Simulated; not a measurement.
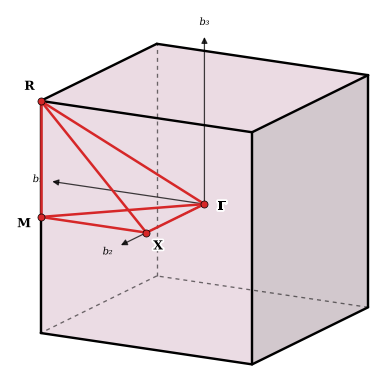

For Ca3P2, the input geometry of an electronic-structure calculation (not necessarily at equilibrium): the figure shows the first Brillouin zone with its special points and a band path. Geometry calculated from the standardised cell; symmetry tolerance 0.002 Å.

Labels and path follow the convention of Hinuma et al. (2017), as computed by seekpath; the arrows show the directions of the reciprocal primitive vectors b₁, b₂, b₃.

**What lattice type do the shape and the labels point to?**

A simple cubic lattice (cP; extended symbol cP2). The zone is a cube: 6 faces (6 with 4 edges), 12 edges, 8 vertices.

**Write the standard path through the labelled points.**

Γ–X–M–Γ–R–X | R–M

The PBEsol single point behind this (5 atoms in its input) took 5.5 s of wall time on one thread (processor not recorded). The program was a development build.
